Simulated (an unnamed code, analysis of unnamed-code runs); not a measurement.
## Reproducing a measured local vibrational mode: Na-H pair in ZnO

How near does this set-up come to the measured local vibrational mode? Subject: Na-H pair in ZnO. Set-up: PBE, 72-site cell, PBE lattice, 420 eV, k: the single point 1/4 1/4 1/4, anharmonic cut along the mode. The model is a cell of 72 host atoms with Na put on another atom's site and H put in between. The frequencies come from force constants among the defect atom and its neighbours, with the masses of the isotopes named.

What was measured. O-H stretch, 1H: 3304 cm⁻¹ at 9 K, by FTIR absorption (“Critical increase in Na-doping facilitates acceptor band movements that yields ~180 meV shallow hole conduction in ZnO bulk crystals”, 2017, pmc:5341155). The calculation is set beside it at the end.

Method: plane-wave PAW DFT, PBE; relaxation of all atoms of a defect supercell, in the unnamed code.

### 1. Starting point

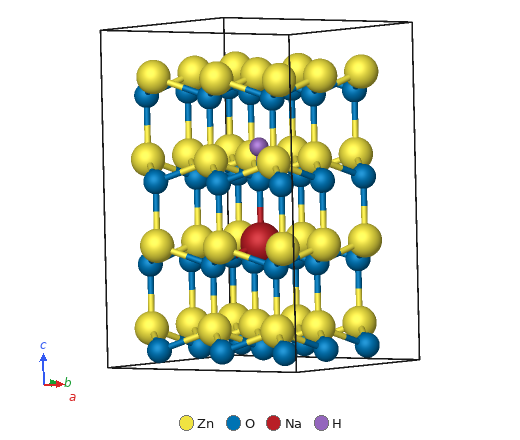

The cell as given, slightly off an axis (zinc yellow, oxygen blue, sodium red, hydrogen purple).

The cell holds 73 atoms: 35 Zn, 36 O, 1 Na and 1 H. Its edges and angles: a = 9.839 Å, b = 9.839 Å, c = 10.587 Å, α = 90.0°, β = 90.0°, γ = 120.0°. It derives from ZnO (space group P6_3mc). Nearest the centre at fractional (0.556, 0.444, 0.642): O39 at 0.50 Å, H73 at 1.51 Å, Na38 at 1.51 Å, Zn61 at 2.21 Å, Zn29 at 2.21 Å, Zn37 at 2.21 Å, O60 at 2.86 Å, O28 at 2.86 Å.

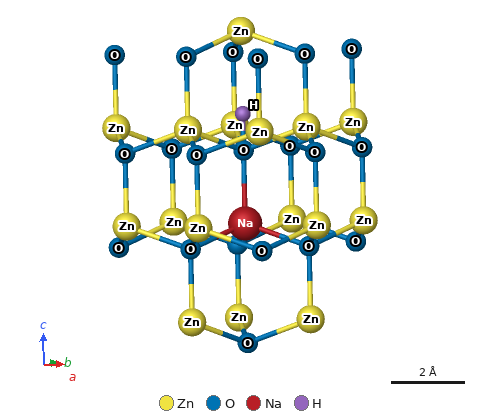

The atoms within 5 Å of the centre.

The host's primitive cell comes from a first run (plane-wave PAW DFT, PBE; relaxation of the host's cell and atoms): vectors of 3.280, 3.280 and 5.293 Å. That is 12.33 Å³ an atom, 3.6 % over the diffraction cell's volume. The supercell is built on it.

### 2. Relaxation, charge 0

Every later number rests on the structure around the defect, so the atoms are relaxed at the host's lattice first.

The input, relax/input.yaml:

```yaml
relax:
  f_tol: 0.01
  max_steps: 80
  random_displacement: { amplitude: 0.02, seed: 368 }
crystal:
  lattice:
    - [9.83855992, 0.0, 0.0]
    - [-4.91927996, 8.52044282, 0.0]
    - [0.0, 0.0, 10.58650211]
  atoms:
    - { symbol: Zn, position: [0.111111111, 0.222222222, 0.249983552] }
    - { symbol: Zn, position: [0.222222222, 0.111111111, -1.6448e-05] }
    - { symbol: O, position: [0.222222222, 0.111111111, 0.189521448] }
    - { symbol: O, position: [0.111111111, 0.222222222, 0.439521448] }
    - { symbol: Zn, position: [0.111111111, 0.222222222, 0.749983552] }
    - { symbol: Zn, position: [0.222222222, 0.111111111, 0.499983552] }
    - { symbol: O, position: [0.222222222, 0.111111111, 0.689521448] }
    - { symbol: O, position: [0.111111111, 0.222222222, 0.939521448] }
    - { symbol: Zn, position: [0.111111111, 0.555555556, 0.249983552] }
    - { symbol: Zn, position: [0.222222222, 0.444444444, -1.6448e-05] }
    - { symbol: O, position: [0.222222222, 0.444444444, 0.189521448] }
    - { symbol: O, position: [0.111111111, 0.555555556, 0.439521448] }
    - { symbol: Zn, position: [0.111111111, 0.555555556, 0.749983552] }
    - { symbol: Zn, position: [0.222222222, 0.444444444, 0.499983552] }
    - { symbol: O, position: [0.222222222, 0.444444444, 0.689521448] }
    - { symbol: O, position: [0.111111111, 0.555555556, 0.939521448] }
    - { symbol: Zn, position: [0.111111111, 0.888888889, 0.249983552] }
    - { symbol: Zn, position: [0.222222222, 0.777777778, -1.6448e-05] }
    - { symbol: O, position: [0.222222222, 0.777777778, 0.189521448] }
    - { symbol: O, position: [0.111111111, 0.888888889, 0.439521448] }
    - { symbol: Zn, position: [0.111111111, 0.888888889, 0.749983552] }
    - { symbol: Zn, position: [0.222222222, 0.777777778, 0.499983552] }
    - { symbol: O, position: [0.222222222, 0.777777778, 0.689521448] }
    - { symbol: O, position: [0.111111111, 0.888888889, 0.939521448] }
    - { symbol: Zn, position: [0.444444444, 0.222222222, 0.249983552] }
    - { symbol: Zn, position: [0.555555556, 0.111111111, -1.6448e-05] }
    - { symbol: O, position: [0.555555556, 0.111111111, 0.189521448] }
    - { symbol: O, position: [0.444444444, 0.222222222, 0.439521448] }
    - { symbol: Zn, position: [0.444444444, 0.222222222, 0.749983552] }
    - { symbol: Zn, position: [0.555555556, 0.111111111, 0.499983552] }
    - { symbol: O, position: [0.555555556, 0.111111111, 0.689521448] }
    - { symbol: O, position: [0.444444444, 0.222222222, 0.939521448] }
    - { symbol: Zn, position: [0.444444444, 0.555555556, 0.249983552] }
    - { symbol: Zn, position: [0.555555556, 0.444444444, -1.6448e-05] }
    - { symbol: O, position: [0.555555556, 0.444444444, 0.189521448] }
    - { symbol: O, position: [0.444444444, 0.555555556, 0.439521448] }
    - { symbol: Zn, position: [0.444444444, 0.555555556, 0.749983552] }
    - { symbol: Na, position: [0.555555556, 0.444444444, 0.499983552] }
    - { symbol: O, position: [0.555555556, 0.444444444, 0.689521448] }
    - { symbol: O, position: [0.444444444, 0.555555556, 0.939521448] }
    - { symbol: Zn, position: [0.444444444, 0.888888889, 0.249983552] }
    - { symbol: Zn, position: [0.555555556, 0.777777778, -1.6448e-05] }
    - { symbol: O, position: [0.555555556, 0.777777778, 0.189521448] }
    - { symbol: O, position: [0.444444444, 0.888888889, 0.439521448] }
    - { symbol: Zn, position: [0.444444444, 0.888888889, 0.749983552] }
    - { symbol: Zn, position: [0.555555556, 0.777777778, 0.499983552] }
    - { symbol: O, position: [0.555555556, 0.777777778, 0.689521448] }
    - { symbol: O, position: [0.444444444, 0.888888889, 0.939521448] }
    - { symbol: Zn, position: [0.777777778, 0.222222222, 0.249983552] }
    - { symbol: Zn, position: [0.888888889, 0.111111111, -1.6448e-05] }
    - { symbol: O, position: [0.888888889, 0.111111111, 0.189521448] }
    - { symbol: O, position: [0.777777778, 0.222222222, 0.439521448] }
    - { symbol: Zn, position: [0.777777778, 0.222222222, 0.749983552] }
    - { symbol: Zn, position: [0.888888889, 0.111111111, 0.499983552] }
    - { symbol: O, position: [0.888888889, 0.111111111, 0.689521448] }
    - { symbol: O, position: [0.777777778, 0.222222222, 0.939521448] }
    - { symbol: Zn, position: [0.777777778, 0.555555556, 0.249983552] }
    - { symbol: Zn, position: [0.888888889, 0.444444444, -1.6448e-05] }
    - { symbol: O, position: [0.888888889, 0.444444444, 0.189521448] }
    - { symbol: O, position: [0.777777778, 0.555555556, 0.439521448] }
    - { symbol: Zn, position: [0.777777778, 0.555555556, 0.749983552] }
    - { symbol: Zn, position: [0.888888889, 0.444444444, 0.499983552] }
    - { symbol: O, position: [0.888888889, 0.444444444, 0.689521448] }
    - { symbol: O, position: [0.777777778, 0.555555556, 0.939521448] }
    - { symbol: Zn, position: [0.777777778, 0.888888889, 0.249983552] }
    - { symbol: Zn, position: [0.888888889, 0.777777778, -1.6448e-05] }
    - { symbol: O, position: [0.888888889, 0.777777778, 0.189521448] }
    - { symbol: O, position: [0.777777778, 0.888888889, 0.439521448] }
    - { symbol: Zn, position: [0.777777778, 0.888888889, 0.749983552] }
    - { symbol: Zn, position: [0.888888889, 0.777777778, 0.499983552] }
    - { symbol: O, position: [0.888888889, 0.777777778, 0.689521448] }
    - { symbol: O, position: [0.777777778, 0.888888889, 0.939521448] }
    - { symbol: H, position: [0.555555999, 0.444444001, 0.784609448] }
basis:
  ecutwfc: 420
  xc_grid: 2
hamiltonian:
  xc: pbe
kpoints:
  mp_grid: { grid: [1, 1, 1], shift: [0.25, 0.25, 0.25] }
scf:
  occupations: { method: fermi_dirac, width: 0.01 }
  max_iter: 120
output:
  forces: true
checkpoint:
  write: "../relax.run"
  compress: false
  write_wavefunctions: true
  write_every: 100000
```

The run is started by

```bash
dft run input.yaml --threads 2 --pin off --max-ram 4710MiB --backend cpu --events-out ev --progress --plain --runs-dir out
```

Numbers of over 12 decimals in the logs are rounded to 6 here.

Log:

```text
[... repeated set-up lines and file paths are left out, and long positions are rounded to six places ...]
Engine: dft, aarch64-unknown-linux-gnu
Pseudopotentials: kind: paw
Pseudopotential: Zn, paw, valence charge 12, recommended cutoff 420 eV (normal), Zn.paw
Pseudopotential: O, paw, valence charge 6, recommended cutoff 420 eV (normal), O.paw
Pseudopotential: Na, paw, valence charge 9, recommended cutoff 420 eV (normal), Na.paw
Pseudopotential: H, paw, valence charge 1, recommended cutoff 420 eV (normal), H.paw
Functional definition: PBE
  parameter kappa = 0.804
  parameter beta = 0.066725
  exchange = pbe_x(kappa = kappa, mu = beta*pi^2/3)
  correlation = pbe_c(beta = beta)
Crystal: 73 atoms, lattice volume = 887.455 Å³
Basis set: ecut = 420 eV, 17351 PW (Γ), exchange–correlation on 144×144×144 points (8 copies of the dense FFT grid, shifted against one another)
Bands: 396, of which v1, the nominal top of the filled ones, is band 323 counted from 1 (322 counted from 0)
Symmetry: 1 space group operations
k-points: 1
Non-local potential: Zn, projectors of the file, l = 0: 2, l = 1: 2, l = 2: 3, l = 3: 1
Non-local potential: O, projectors of the file, l = 0: 2, l = 1: 2, l = 2: 1
Non-local potential: Na, projectors of the file, l = 0: 3, l = 1: 2, l = 2: 1
Non-local potential: H, projectors of the file, l = 0: 2, l = 1: 1
PAW form: soft (Blöchl's): semilocal exchange-correlation on the pseudo side does not see the compensation charge
PAW one-centre angular grid: Zn, 590 points (default); XC on 64 Gauss nodes
PAW one-centre angular grid: O, 110 points (default); XC on 64 Gauss nodes
PAW one-centre angular grid: Na, 110 points (default); XC on 64 Gauss nodes
PAW one-centre angular grid: H, 110 points (default); XC on 64 Gauss nodes
Initial density: superposition of atomic densities (neutral atoms: chi_scale 0, normalization atom), corrected by the library's trained network
Initial wavefunctions: pseudopotential atomic-orbital guess
Functional: x = pbe(κ = 0.804, μ = 0.219515), c = pbe(β = 0.066725)
SCF iter   1: F=—  HF=-138108.262766 eV  |F-HF|=—  |Δ(HF+E_count)|=         —  Δρ=2.11e-3  dr2=2.95e-2  ethr=1.77e-3  ⟨swp⟩=6.0  Hψ=1641  notcnv=0  defer=6
preconditioner: auto → Resta (q_TF=auto, 2.588 Å⁻¹)  ε∞=7.3  [insulator: Δε(μ)=1.970 eV  Ē_g=12.635 eV  σ=0.010 eV  W_gap=1.00  n_scr=242 (ndim 8)  ℏωp=31.6 eV  f_vac=0.044  D(μ)=0.00/eV (n_scr^D=0)  ε∞_Penn≈7.3]
SCF iter   2: F=—  HF=-138108.261623 eV  |F-HF|=—  |Δ(HF+E_count)|=   1.14e-3  Δρ=1.00e-3  dr2=5.90e-3  ethr=4.57e-6  ⟨swp⟩=2.0  Hψ=783  notcnv=0  defer=69
SCF iter   3: F=—  HF=-138108.262979 eV  |F-HF|=—  |Δ(HF+E_count)|=   1.36e-3  Δρ=4.18e-4  dr2=2.18e-3  ethr=9.13e-7  ⟨swp⟩=2.0  Hψ=614  notcnv=0  defer=69
SCF iter   4: F=—  HF=-138108.263371 eV  |F-HF|=—  |Δ(HF+E_count)|=   3.92e-4  Δρ=1.60e-4  dr2=2.63e-4  ethr=3.38e-7  ⟨swp⟩=2.0  Hψ=653  notcnv=0  defer=69
SCF iter   5: F=—  HF=-138108.263363 eV  |F-HF|=—  |Δ(HF+E_count)|=   8.50e-6  Δρ=7.87e-5  dr2=6.77e-5  ethr=4.07e-8  ⟨swp⟩=2.0  Hψ=610  notcnv=0  defer=69
SCF iter   6: F=—  HF=-138108.263372 eV  |F-HF|=—  |Δ(HF+E_count)|=   9.63e-6  Δρ=3.99e-5  dr2=1.44e-5  ethr=1.05e-8  ⟨swp⟩=2.0  Hψ=649  notcnv=0  defer=69
SCF iter   7: F=-138108.263371 eV  HF=-138108.263371 eV  |F-HF|=2.30e-7  |Δ(HF+E_count)|=   1.83e-6  Δρ=1.48e-5  dr2=1.85e-6  ethr=3.87e-10  ⟨swp⟩=3.0  Hψ=1504  notcnv=0
SCF 1 converged in 7 iterations: F = -138108.263371 eV  dr2 = 1.85e-6
  greatest PAW one-centre occupation: 1.001 electrons in one spin orbital (limit 2), on the Na atom at site 37 (counted from 0), in its partial waves of l = 1
relax step   1: F+E_penalty+E_count = -138108.26337080 eV  Δ(F+E_penalty+E_count) = +0.000e0 eV  max|allowed force component| = 3.303e0 eV/Å  Δτ_max = 0.0000 Å  (7 SCF iters, dr2 threshold 2.50e-6 eV, accepted)
[... the SCF cycles and remarks between the steps are left out from here to the last step ...]
relax step   2: F+E_penalty+E_count = -138109.44359707 eV  Δ(F+E_penalty+E_count) = -1.180e0 eV  max|allowed force component| = 2.324e0 eV/Å  Δτ_max = 0.1393 Å  (7 SCF iters, dr2 threshold 1.00e-4 eV, accepted)
relax step   3: F+E_penalty+E_count = -138110.07484135 eV  Δ(F+E_penalty+E_count) = -6.312e-1 eV  max|allowed force component| = 5.971e-1 eV/Å  Δτ_max = 0.1996 Å  (7 SCF iters, dr2 threshold 1.00e-4 eV, accepted)
relax step   4: F+E_penalty+E_count = -138110.10310514 eV  Δ(F+E_penalty+E_count) = -2.826e-2 eV  max|allowed force component| = 3.290e-2 eV/Å  Δτ_max = 0.0489 Å  (6 SCF iters, dr2 threshold 2.35e-5 eV, accepted)
relax step   5: F+E_penalty+E_count = -138110.10429134 eV  Δ(F+E_penalty+E_count) = -1.186e-3 eV  max|allowed force component| = 1.746e-2 eV/Å  Δτ_max = 0.0070 Å  (8 SCF iters, accepted)
SCF iter   1: F=—  HF=-138110.104404 eV  |F-HF|=—  |Δ(HF+E_count)|=         —  Δρ=3.11e-4  dr2=3.89e-4  ethr=5.38e-7  ⟨swp⟩=4.0  Hψ=973  notcnv=0  defer=67
SCF iter   2: F=—  HF=-138110.104265 eV  |F-HF|=—  |Δ(HF+E_count)|=   1.39e-4  Δρ=1.53e-4  dr2=9.49e-5  ethr=6.02e-8  ⟨swp⟩=3.0  Hψ=779  notcnv=0  defer=67
SCF iter   3: F=—  HF=-138110.104551 eV  |F-HF|=—  |Δ(HF+E_count)|=   2.86e-4  Δρ=2.89e-5  dr2=7.34e-6  ethr=1.47e-8  ⟨swp⟩=3.0  Hψ=653  notcnv=0  defer=67
SCF iter   4: F=—  HF=-138110.104551 eV  |F-HF|=—  |Δ(HF+E_count)|=   2.91e-7  Δρ=1.52e-5  dr2=2.04e-6  ethr=1.14e-9  ⟨swp⟩=2.0  Hψ=651  notcnv=0  defer=67
SCF iter   5: F=—  HF=-138110.104550 eV  |F-HF|=—  |Δ(HF+E_count)|=   2.13e-7  Δρ=6.24e-6  dr2=4.14e-7  ethr=3.16e-10  ⟨swp⟩=2.0  Hψ=651  notcnv=0  defer=67
SCF iter   6: F=—  HF=-138110.104550 eV  |F-HF|=—  |Δ(HF+E_count)|=   3.55e-8  Δρ=3.67e-6  dr2=1.30e-7  ethr=1.55e-11  ⟨swp⟩=5.0  Hψ=1556  notcnv=0
SCF iter   7: F=-138110.104550 eV  HF=-138110.104550 eV  |F-HF|=1.66e-9  |Δ(HF+E_count)|=   4.28e-8  Δρ=1.26e-6  dr2=1.79e-8  ethr=1.55e-11  ⟨swp⟩=5.0  Hψ=1282  notcnv=0
SCF 6 converged in 7 iterations: F = -138110.104550 eV  dr2 = 1.79e-8
relax step   6: F+E_penalty+E_count = -138110.10455034 eV  Δ(F+E_penalty+E_count) = -2.590e-4 eV  max|allowed force component| = 6.989e-3 eV/Å  Δτ_max = 0.0034 Å  (7 SCF iters, accepted)
NSCF: frozen V_eff on 1 k-points
the band table was solved once a step of the walk had ended and its energy, with any forces and stress, was formed, with the checks that follow a solve (1364 applications of the Hamiltonian). They found nothing against the state; [...]
SCF converged after 7 iterations
Free energy (F): -138110.104550 eV
Harris-Foulkes:  -138110.104550 eV  (|F-HF|=1.66e-9)
Internal energy: -138110.104550 eV  (E = F + TS)
E sigma→0 (E₀):  -138110.104550 eV
Fermi energy:    7.714417 eV
--- Per-component energies (eV) ---
  E_band       = 671.377958
  E_kinetic    = 10994.766447
  E_local      = -72838.698657  (includes V_loc(G=0)·N_el)
  E_nonlocal   = 23528.768706
  E_hartree    = 29835.839694
  E_xc         = -7464.685782
  E_vxc        = -5219.528224  (∫ρ·V_xc dr)
  E_paw        = -70078.627206  (= ΣΔE_a)
  E_vpaw       = -15465.686107  (= ΣTr[D̂ρ^β])
  E_aug_tail   = 0.073942  (compensation charges beyond the density's cutoff)
  E_ewald      = -52087.541695
  E_smearing   = -0.000000  (= −TS)
  E_closure    = 0.000000  (closes the sum)
  Σ components = -138110.104550   (vs F -138110.104550, Δ=0.00e0)
--- Forces (eV/Å), atoms counted from 1 ---
  atom   1  Zn    -0.00062311    -0.00029373    -0.00031672
  atom   2  Zn    -0.00016792    -0.00189084    -0.00011114
  [... 25 atoms left out ...]
  atom  28  O     -0.00010775     0.00233873     0.00295986
  atom  29  Zn     0.00029185     0.00338208    -0.00336267
  [... 1 atom left out ...]
  atom  31  O      0.00079346    -0.00077453    -0.00006707
  [... 4 atoms left out ...]
  atom  36  O      0.00251070    -0.00109744     0.00273531
  atom  37  Zn    -0.00115018     0.00087922    -0.00344044
  atom  38  Na    -0.00043242     0.00066732    -0.00258019
  atom  39  O      0.00620397    -0.00314732     0.00261731
  [... 20 atoms left out ...]
  atom  60  O     -0.00174446    -0.00251225     0.00105856
  atom  61  Zn    -0.00328394    -0.00223770     0.00079184
  [... 11 atoms left out ...]
  atom  73  H     -0.00698854     0.00177080    -0.00236793
  max |Σ_I F_I| component: 5.17e-4 eV/Å
--- Band table (eV) ---
  k-point 0: bands = ["-42.3685", "-14.3907", "-14.3341", "-14.3334", [... 388 left out ...] "16.6235", "16.6674", "16.7883", "16.8425"]
--- Relaxed structure (6 steps of the walk, 6 accepted, 0 SCFs on fresh bases) ---
  F+E_penalty+E_count = -138110.10455034 eV   max|allowed force component| = 6.989e-3 eV/Å
  atoms:
    - { symbol: Zn, position: [0.110743, 0.222357, 0.249067] }
    - { symbol: Zn, position: [0.221342, 0.110536, 0.000106] }
    [... 25 atoms left out ...]
    - { symbol: O, position: [0.435358, 0.203829, 0.436834] }
    - { symbol: Zn, position: [0.431390, 0.197044, 0.751408] }
    [... 1 atom left out ...]
    - { symbol: O, position: [0.557080, 0.109981, 0.687648] }
    [... 4 atoms left out ...]
    - { symbol: O, position: [0.435619, 0.563906, 0.436848] }
    - { symbol: Zn, position: [0.431836, 0.567786, 0.751738] }
    - { symbol: Na, position: [0.555505, 0.443958, 0.508357] }
    - { symbol: O, position: [0.555361, 0.444343, 0.723174] }
    [... 20 atoms left out ...]
    - { symbol: O, position: [0.795693, 0.564124, 0.436958] }
    - { symbol: Zn, position: [0.802652, 0.568241, 0.751258] }
    [... 11 atoms left out ...]
    - { symbol: H, position: [0.556211, 0.443817, 0.815805] }
```

Run time: 4.7 min. Hardware: 2 threads of Arm Neoverse V1, shared host; peak memory 2.2 GiB; 9.2 min of CPU time.

Step by step:

```tsv
step	energy less that of the first step (eV)	largest force component (eV/Å)
1	0.0000	3.3032
2	-1.1802	2.3244
3	-1.8115	0.5971
4	-1.8397	0.0329
5	-1.8409	0.0175
6	-1.8412	0.0070
```

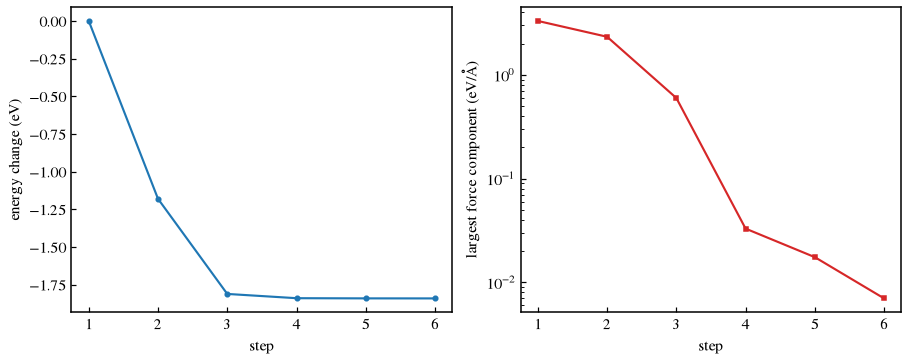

Energy and largest force along the relaxation.

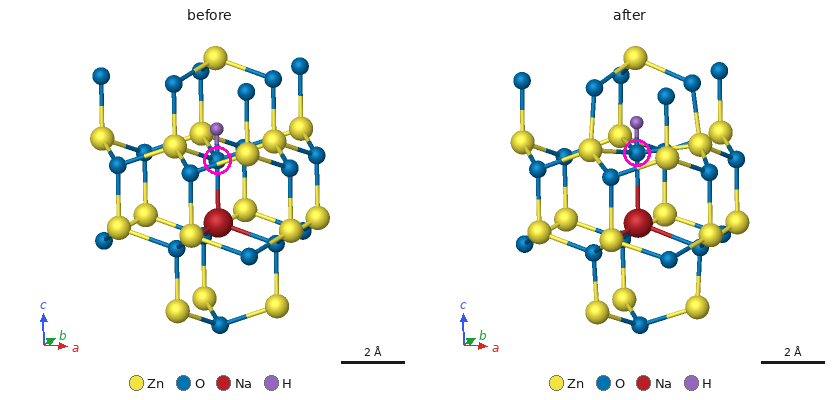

Before and after: the atoms that start within 5 Å of the centre. O39, which moves most, is ringed if it is among them.

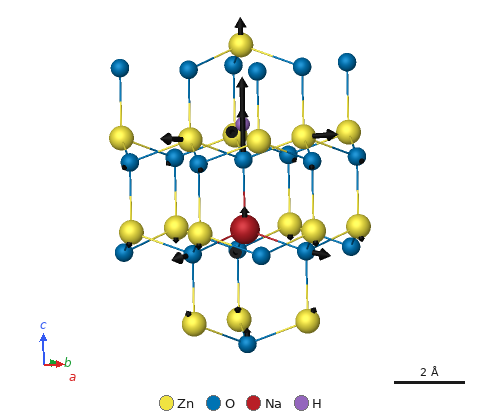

Displacements in the relaxation from the typed sites near the centre, exaggerated, the mean shift taken out; the longest in the cell stands for 0.36 Å.

The atoms that moved most (Å, from the sites as typed, ahead of the random displacement, the mean shift of all atoms taken out):

```tsv
atom	dx	dy	dz	length
O39	0.000	0.001	0.355	0.355
H73	0.011	-0.004	0.329	0.329
Zn61	0.184	0.110	0.013	0.214
Zn29	-0.003	-0.213	0.014	0.213
Zn37	-0.183	0.106	0.018	0.212
O28	0.002	-0.155	-0.029	0.158
O60	0.135	0.075	-0.028	0.157
O36	-0.127	0.073	-0.029	0.149
```

Neighbours of the ideal centre at the end:

```tsv
atom	distance (Å)
O39	0.856
Na38	1.418
H73	1.837
Zn61	2.401
Zn37	2.403
Zn29	2.404
O36	2.982
O60	2.985
O28	2.989
```

Neighbours of the added atoms: H73: O39 0.98, Zn34 2.09, Zn61 2.21 Å.

Numbers from this step:

```yaml
free_energy: -138110.1046 eV
```

The relaxation ends 25 meV an atom lower than the displaced start, with a largest force component of 0.0070 eV/Å.

(Part 1 of 2 ends here.)

[Logs are printed without paths, hosts, clocks, repeated set-up lines and the standing remarks that a program may print on its own settings, such as how far it seeks lower states.]

[Hosts, paths, dates, database ids (printed as entryN), source tags and the programs' standing remarks are cut or masked in the printed files.]

[For some hosts the program warned that the k-mesh of the response run may be too coarse for force constants and the static dielectric constant; such warnings are not shown here.]
